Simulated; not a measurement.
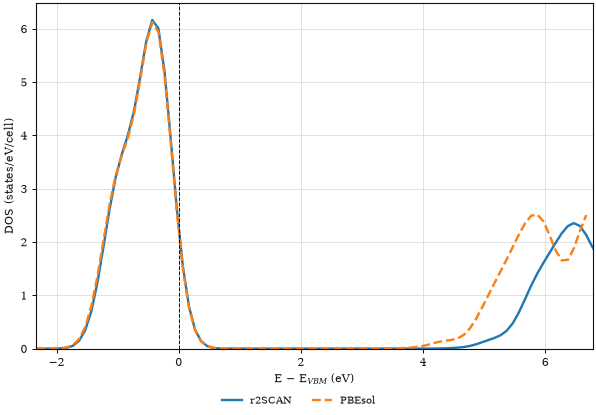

Total densities of states of rocksalt KI, space group Fm-3m (No. 225), 2 atoms in the primitive cell (cubic a = 7.066 Å), by two methods on the same cell. The DOS curves are built from the levels of the k mesh with Gaussians 0.55 eV wide, which also blur the band edges; ripples of that width can come from the mesh. Each is counted from its own valence-band top.

Q: How do the methods compare?

A: r2SCAN gives a gap of 4.61 eV and PBEsol gives a gap of 3.82 eV.

Settings. r2SCAN: built-in PAW, no spin polarisation, no spin-orbit coupling, 7×7×7 k mesh, 500 eV cutoff, Fermi-Dirac smearing of 0.05 eV. PBEsol: built-in PAW, no spin polarisation, no spin-orbit coupling, 7×7×7 k mesh, 420 eV cutoff, Fermi-Dirac smearing of 0.05 eV.

Gaps are the smallest over all k points computed. Spin-orbit coupling is left out, which matters for I. The PAW data sets were made with another functional. LDA, GGA and most meta-GGA functionals understate gaps.

Wall-clock times with 2 atoms in the input: PBEsol band structure, 2.9 s; r2SCAN band structure, 5.9 s. They ran on 2 threads of Intel Xeon Platinum 8375C (Ice Lake). The times give a sense of scale, and aren't a controlled comparison. The hosts were shared, so the times are rough. The program was a development build.
